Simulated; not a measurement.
# Mending a single-point calculation on Co

System: Co (P6₃/mmc, 4 atoms in the cell).
Method of run 1: DFT, PBEsol, plane waves, PAW, no spin polarisation.

The structure derives from a Materials Project entry. Some settings of this run were made unusual or wrong on purpose. Text and figures count atoms from 1; the logs count them from 0 in places.

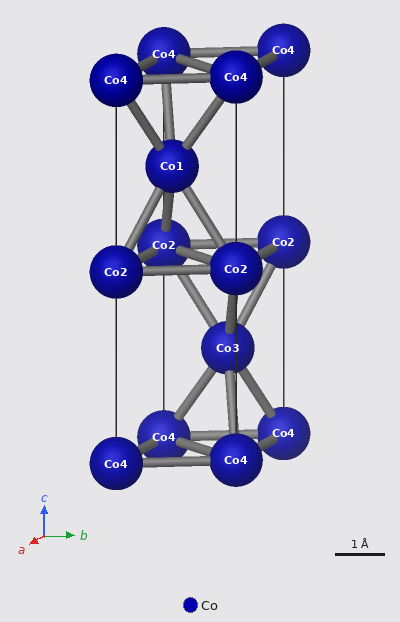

Fig. 1: The structure as given in the input (ball-and-stick view of the cell of the calculation, seen slightly off an axis; atoms are numbered from 1 in the order of the input).

## Input file, run 1
```yaml
crystal:
  lattice:
    - [2.4705617809, 0.0, 0.0]
    - [-1.2352808905, 2.1395692639, 0.0]
    - [0.0, 0.0, 8.0882338]
  atoms:
    - { symbol: Co, position: [0.6666666667, 0.3333333333, 0.75] }
    - { symbol: Co, position: [0.0, 0.0, 0.5] }
    - { symbol: Co, position: [0.3333333333, 0.6666666667, 0.25] }
    - { symbol: Co, position: [0.0, 0.0, 0.0] }
hamiltonian:
  xc: pbesol
  pseudopotentials: { kind: paw }
kpoints:
  mp_grid: { grid: [12, 12, 4] }
scf:
  occupations: { method: fixed }
  max_iter: 60
output:
  forces: true
  stress: true
  eigenvalues: true
```

Launched with:
```bash
dft run input.yaml --threads 2 --pin off --max-ram 5632MiB --backend cpu --events-out ev --progress --plain --runs-dir out
```

Hardware: 2 threads of AMD EPYC (Zen 3), 192 GiB of memory available, shared host.

## Output, shortened to warnings, some set-up lines, iterations and results (run 1)
```
WARN: a fill by count may have filled part of one level: at k-index 55 the highest filled band, 18.931378 eV, and the lowest empty band, 18.931378 eV, stand 3.553e-15 eV apart, within the solve's uncertainty, 3.162e-4 eV. If they are one level, whatever splits it, however little, can move the result. A smearing (`scf.occupations.method` with a `width`) well over the split that the run's …
Basis set: ecut = 420 eV, 813 PW (Γ), exchange–correlation on 36×36×120 points (8 copies of the dense FFT grid, shifted against one another)
Symmetry: 24 space group operations
k-points: 57 of 576
Initial density: superposition of atomic densities (neutral atoms: chi_scale 0, normalization atom), corrected by the library's trained network
[...]
SCF iter   1: F=—  HF=-20370.352871 eV  |F-HF|=—  |Δ(HF+E_count)|=         —  Δρ=3.03e-2  dr2=1.99e-1  ethr=1.77e-3  ⟨swp⟩=3.6  Hψ=6283  notcnv=0  defer=271
SCF iter   2: F=—  HF=-20371.223922 eV  |F-HF|=—  |Δ(HF+E_count)|=   8.71e-1  Δρ=2.88e-1  dr2=3.39e1  ethr=2.92e-4  ⟨swp⟩=2.3  Hψ=4953  notcnv=0  defer=211  recentre
SCF iter   3: F=—  HF=-20370.358708 eV  |F-HF|=—  |Δ(HF+E_count)|=   8.65e-1  Δρ=5.69e-2  dr2=1.21e0  ethr=2.92e-4  ⟨swp⟩=2.8  Hψ=4388  notcnv=0  defer=235
SCF iter   4: F=—  HF=-20370.341503 eV  |F-HF|=—  |Δ(HF+E_count)|=   1.72e-2  Δρ=2.27e-2  dr2=9.82e-2  ethr=2.92e-4  ⟨swp⟩=1.6  Hψ=2834  notcnv=0  defer=238
SCF iter   5: F=—  HF=-20370.334621 eV  |F-HF|=—  |Δ(HF+E_count)|=   6.88e-3  Δρ=1.78e-2  dr2=5.23e-2  ethr=1.44e-4  ⟨swp⟩=2.0  Hψ=2382  notcnv=0  defer=275
[... 5 lines ...]
SCF iter  11: F=—  HF=-20370.323169 eV  |F-HF|=—  |Δ(HF+E_count)|=   3.05e-6  Δρ=2.07e-4  dr2=1.70e-5  ethr=8.88e-8  ⟨swp⟩=1.1  Hψ=2285  notcnv=0  defer=69
SCF iter  12: F=—  HF=-20370.323169 eV  |F-HF|=—  |Δ(HF+E_count)|=   3.11e-7  Δρ=2.23e-5  dr2=1.49e-7  ethr=2.50e-8  ⟨swp⟩=1.0  Hψ=2268  notcnv=0  defer=69
SCF iter  13: F=—  HF=-20370.323169 eV  |F-HF|=—  |Δ(HF+E_count)|=   7.93e-9  Δρ=1.73e-5  dr2=1.16e-7  ethr=1.47e-10  ⟨swp⟩=9.0  Hψ=8993  notcnv=0
SCF iter  14: F=-20370.323169 eV  HF=-20370.323169 eV  |F-HF|=3.97e-8  |Δ(HF+E_count)|=   1.22e-9  Δρ=1.05e-5  dr2=4.37e-8  ethr=1.47e-10  ⟨swp⟩=3.0  Hψ=5624  notcnv=0
SCF 1 converged in 14 iterations: F = -20370.323169 eV  dr2 = 4.37e-8
SCF converged after 14 iterations
Free energy (F): -20370.323169 eV
Harris-Foulkes:  -20370.323169 eV  (|F-HF|=3.97e-8)
Internal energy: -20370.323169 eV  (E = F + TS)
E sigma→0 (E₀):  -20370.323169 eV
Fermi energy:    19.184592 eV
--- Per-component energies (eV) ---
  E_band       = -960.678961
  E_kinetic    = 1817.172031
  E_local      = -11237.306619  (includes V_loc(G=0)·N_el)
  E_nonlocal   = 1818.742897
  E_hartree    = 4700.872813
  E_xc         = -631.459994
  E_vxc        = -818.677732  (∫ρ·V_xc dr)
  E_paw        = -5926.237023  (= ΣΔE_a)
  E_vpaw       = -1942.356922  (= ΣTr[D̂ρ^β])
  E_aug_tail   = 0.000250  (compensation charges beyond the density's cutoff)
  E_ewald      = -10912.861201
  E_core_change = 0.753677  (= ΣΔE_core)
  E_smearing   = -0.000000  (= −TS)
  E_closure    = 0.000000  (closes the sum)
  Σ components = -20370.323169   (vs F -20370.323169, Δ=0.00e0)
--- Forces (eV/Å), atoms counted from 1 ---
  atom   1  Co     0.00000000     0.00000000     0.00000000
  atom   2  Co    -0.00000000     0.00000000     0.00000000
  atom   3  Co    -0.00000000    -0.00000000     0.00000000
  atom   4  Co     0.00000000    -0.00000000     0.00000000
  max |Σ_I F_I| component: 2.31e-18 eV/Å
--- Stress (GPa, compression-positive) ---
      -13.860256       0.000000       0.000000
        0.000000     -13.860256       0.000000
        0.000000       0.000000     -15.565319
  P = ⅓ Tr σ = -14.4286 GPa (-144.286 kbar)
```

What should be changed in this input?

Answer. This input holds a deliberate fault: fixed occupations whatever the gap (`scf.occupations`). Fixed occupations are valid only where a gap stays open. The program still converged; that alone doesn't make its numbers results for the intended system. Notes on the run: filled and empty bands overlap.

A run of the same system that converges differs from this input as follows (lines with − go, lines with + come):
```diff
-  occupations: { method: fixed }
-  max_iter: 60
+  occupations: { method: fermi_dirac, width: 0.05 }
```

## Output, shortened to warnings, some set-up lines, iterations and results (run 2)
```
Basis set: ecut = 420 eV, 813 PW (Γ), exchange–correlation on 36×36×120 points (8 copies of the dense FFT grid, shifted against one another)
Symmetry: 24 space group operations
k-points: 57 of 576
Initial density: superposition of atomic densities (neutral atoms: chi_scale 0, normalization atom), corrected by the library's trained network
[...]
SCF iter   1: F=—  HF=-20371.187849 eV  |F-HF|=—  |Δ(HF+E_count)|=         —  Δρ=2.70e-2  dr2=1.68e-1  ethr=1.77e-3  ⟨swp⟩=5.3  Hψ=7166  notcnv=0  defer=7
SCF iter   2: F=—  HF=-20371.160939 eV  |F-HF|=—  |Δ(HF+E_count)|=   2.69e-2  Δρ=6.29e-3  dr2=1.18e-2  ethr=2.47e-4  ⟨swp⟩=2.2  Hψ=3844  notcnv=0  defer=18
SCF iter   3: F=—  HF=-20371.159227 eV  |F-HF|=—  |Δ(HF+E_count)|=   1.71e-3  Δρ=2.05e-3  dr2=1.50e-3  ethr=1.73e-5  ⟨swp⟩=1.0  Hψ=2320  notcnv=0  defer=18
SCF iter   4: F=—  HF=-20371.158928 eV  |F-HF|=—  |Δ(HF+E_count)|=   3.00e-4  Δρ=5.11e-4  dr2=3.99e-5  ethr=2.20e-6  ⟨swp⟩=2.2  Hψ=3194  notcnv=0  defer=18
SCF iter   5: F=—  HF=-20371.158968 eV  |F-HF|=—  |Δ(HF+E_count)|=   4.06e-5  Δρ=1.42e-4  dr2=3.33e-6  ethr=5.87e-8  ⟨swp⟩=2.0  Hψ=4290  notcnv=0  defer=18
SCF iter   6: F=—  HF=-20371.158968 eV  |F-HF|=—  |Δ(HF+E_count)|=   3.36e-7  Δρ=7.74e-5  dr2=1.46e-6  ethr=4.90e-9  ⟨swp⟩=2.5  Hψ=3742  notcnv=0  defer=18
SCF iter   7: F=—  HF=-20371.158968 eV  |F-HF|=—  |Δ(HF+E_count)|=   1.21e-7  Δρ=3.98e-5  dr2=6.30e-7  ethr=2.14e-9  ⟨swp⟩=1.0  Hψ=2319  notcnv=0  defer=18
SCF iter   8: F=-20371.158968 eV  HF=-20371.158968 eV  |F-HF|=3.05e-8  |Δ(HF+E_count)|=   4.37e-8  Δρ=9.28e-6  dr2=3.31e-8  ethr=1.47e-10  ⟨swp⟩=4.4  Hψ=8758  notcnv=0
SCF 1 converged in 8 iterations: F = -20371.158968 eV  dr2 = 3.31e-8
SCF converged after 8 iterations
Free energy (F): -20371.158968 eV
Harris-Foulkes:  -20371.158968 eV  (|F-HF|=3.05e-8)
Internal energy: -20371.080480 eV  (E = F + TS)
E sigma→0 (E₀):  -20371.119724 eV
Entropy (-TS):   -0.078487 eV (-19.622 meV/atom)
Fermi energy:    18.747056 eV
--- Per-component energies (eV) ---
  E_band       = -963.321424
  E_kinetic    = 1817.534510
  E_local      = -11234.201935  (includes V_loc(G=0)·N_el)
  E_nonlocal   = 1816.190368
  E_hartree    = 4698.369212
  E_xc         = -631.719373
  E_vxc        = -819.020167  (∫ρ·V_xc dr)
  E_paw        = -5925.145984  (= ΣΔE_a)
  E_vpaw       = -1940.571626  (= ΣTr[D̂ρ^β])
  E_aug_tail   = 0.000245  (compensation charges beyond the density's cutoff)
  E_ewald      = -10912.861201
  E_core_change = 0.753677  (= ΣΔE_core)
  E_smearing   = -0.078487  (= −TS)
  E_closure    = 0.000000  (closes the sum)
  Σ components = -20371.158968   (vs F -20371.158968, Δ=0.00e0)
--- Forces (eV/Å), atoms counted from 1 ---
  atom   1  Co     0.00000000     0.00000000     0.00000000
  atom   2  Co     0.00000000     0.00000000     0.00000000
  atom   3  Co    -0.00000000    -0.00000000     0.00000000
  atom   4  Co     0.00000000     0.00000000     0.00000000
  max |Σ_I F_I| component: 4.63e-18 eV/Å
--- Stress (GPa, compression-positive) ---
      -18.113358       0.000000       0.000000
        0.000000     -18.113358       0.000000
        0.000000       0.000000     -19.641994
  P = ⅓ Tr σ = -18.6229 GPa (-186.229 kbar)
```

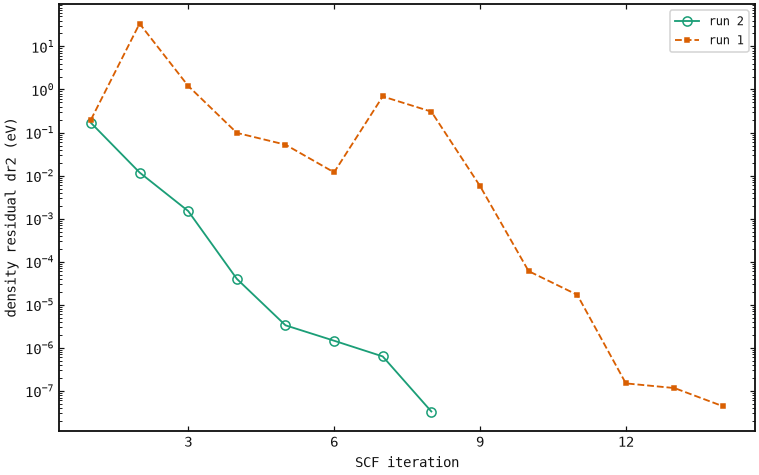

Fig. 2: Convergence of the two runs: density residual dr2 against the SCF iteration. Run 2 takes 8 iterations in all, and run 1 takes 14.

## The two runs side by side

| quantity | run 1 | run 2 |
| --- | --- | --- |
| outcome | converged | converged |
| free energy per atom (eV) | −5092.5808 | −5092.7897 |
| energy per atom, smearing taken to zero (eV) | −5092.5808 | −5092.7799 |
| gap on the mesh (eV) | 0.00 | 0.00 |
| pressure (GPa) | −14.43 | −18.62 |
| largest force (eV/Å) | 0.000 | 0.000 |
| SCF iterations | 14 | 8 |
| irreducible k-points | 57 | 57 |
| plane waves at Γ | 813 | 813 |
| wall time (shared host) | 3.4 s | 2.3 s |

The energy of run 2 (smearing taken to zero) is 199.1 meV per atom lower, which comes mainly from the change of smearing; a solver setting shouldn't move a converged energy. The pressure goes from −14.43 to −18.62 GPa. The SCF takes 8 iterations against 14. On the same kind of shared host run 2 took about 0.67 times as long.

Notes on run 2: The run has no spin polarisation, so a magnetic state may lie lower. The cell is under a tension of 18.6 GPa at this level, so it is not at its volume of zero pressure.
